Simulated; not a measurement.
# CoO: what the fields show

Input file:

```
crystal:
  lattice:
    - [1.6022198417, -0.9250420569, 10.2658835612]
    - [-1.6022198417, -0.9250420569, 10.2658835612]
    - [0.0, -3.7001682276, 10.2658835612]
  atoms:
    - { symbol: Co, position: [0.99948773, 0.99948773, 0.500256135], spin: 3.0 }
    - { symbol: Co, position: [0.49949059, 0.49949059, 0.750254705], spin: 3.0 }
    - { symbol: O, position: [0.37549553, 0.37549553, 0.812252235] }
    - { symbol: O, position: [0.8755255, 0.8755255, 0.56223725] }
    - { symbol: Co, position: [0.99948773, 0.99948773, 0.000256135], spin: -3.0 }
    - { symbol: Co, position: [0.49949059, 0.49949059, 0.250254705], spin: -3.0 }
    - { symbol: O, position: [0.37549553, 0.37549553, 0.312252235] }
    - { symbol: O, position: [0.8755255, 0.8755255, 0.06223725] }
basis:
  ecutwfc: 420
kpoints:
  mp_grid: { grid: [12, 12, 6] }
hamiltonian:
  xc: pbe
scf:
  occupations: { method: gaussian, width: 0.01 }
  lower_state_search: "off"
output:
  forces: true
  stress: true
  eigenvalues: true
  populations: true
  write_density: true
  write_potential: true
  elf: true
  volumetric_format: npy
magnetization:
  spin_polarized: true
```

Command:

```sh
dft run input.yaml --threads 1 --pin off --max-ram 2560MiB --backend cpu --events-out ev --progress --plain --runs-dir out
```

Below, planes, directions and counts refer to the conventional cell (a = 3.20 Å, b = 3.20 Å, c = 30.80 Å, α = 90.00°, β = 90.00°, γ = 120.00°).

Space group R3m; a cell that goes back to a database of computed crystals (as listed there, or changed since), not necessarily the ambient phase; not relaxed (largest force 0.4 eV/Å); spin-polarised.

Method: DFT PBE, scalar-relativistic, plane waves, PAW.

The density is the valence pseudo-density of a PAW calculation; it isn't the true density close to the nuclei.

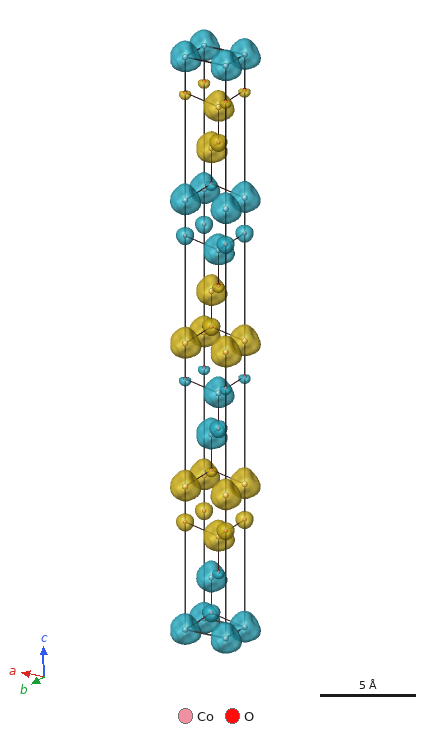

Figure 1. Isosurfaces of the spin density (up minus down) at +0.2 (yellow) and −0.2 e/Å³ (cyan), seen at an oblique angle. Sticks mark near contacts.

Describe the spin distribution.

The largest spin moments sit on Co: +2.1 μB (×6) and −2.1 μB (×6) in one cell of 24 atoms, with smaller moments on O (±0.28 μB): antiferromagnetic in this solution, which needn't be the ground state, with some nearest magnetic neighbours parallel and some opposed. The cell of the calculation (8 atoms) carries 0.0 μB of net spin moment.

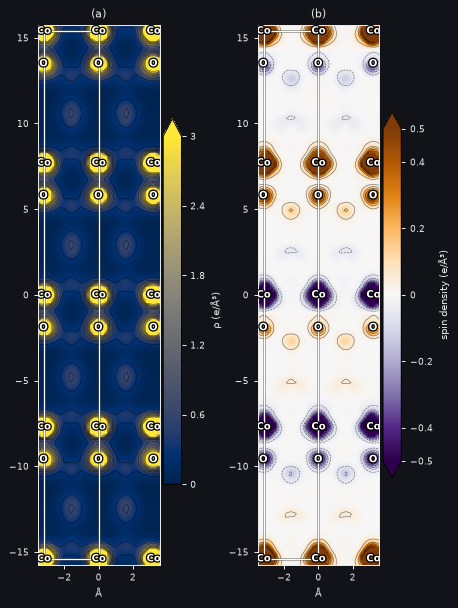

Figure 2. (a) valence charge density (pseudo); (b) spin density (up minus down) on the (010) plane of the conventional cell.

Interpret the plot.

- The plane passes through Co and O nuclei.
- Atoms just off the plane (Co, 0.9 Å away and O, 0.9 Å away) can leave unmarked features too.
- Co–O (1.91 Å): the density is about 0.76 e/Å³ at the midpoint.
- Between the atoms the lowest density in this plane is 0.03 e/Å³.

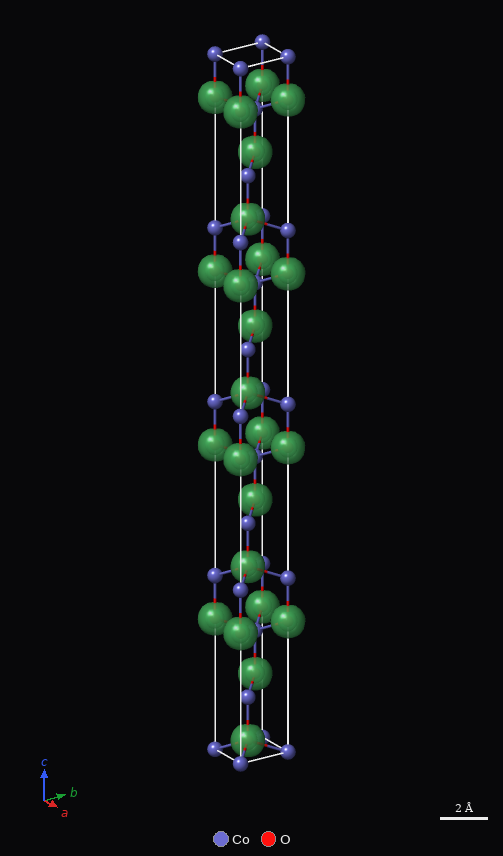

Figure 3. Isosurface of the ELF at 0.75 (green), seen slightly off an axis. Core shells and regions of very low density are left out. Sticks mark near contacts.

What do the ELF domains correspond to?

The surface consists of twelve regions wrapped around O (the valence shell of each), counted in one cell of 24 atoms. Any copies at cell faces, edges or corners count once. Profiles from the grid: Co–O (1.91 Å): the ELF peaks at about 0.85 in the valence shell of O, 0.6 Å from its nucleus, and is about 0.20 at the midpoint; no localised pair shows between them. Co–O (1.96 Å): the ELF peaks at about 0.85 in the valence shell of O, 0.6 Å from its nucleus, and is about 0.15 at the midpoint: no localised pair shows between them.

Does the calculation give a band gap?

It has no gap at the Fermi level in this calculation; for some compounds with open d or f shells that is a failure of the functional, or of the magnetic order tried, and not a property.

Timing: the PBE single point behind this (8 atoms in its input) took 2 min of wall time on one thread of Intel Xeon Platinum 8259CL (Skylake/Cascade Lake), with a peak memory of 0.86 GiB. The host was shared, and the program was a development build.
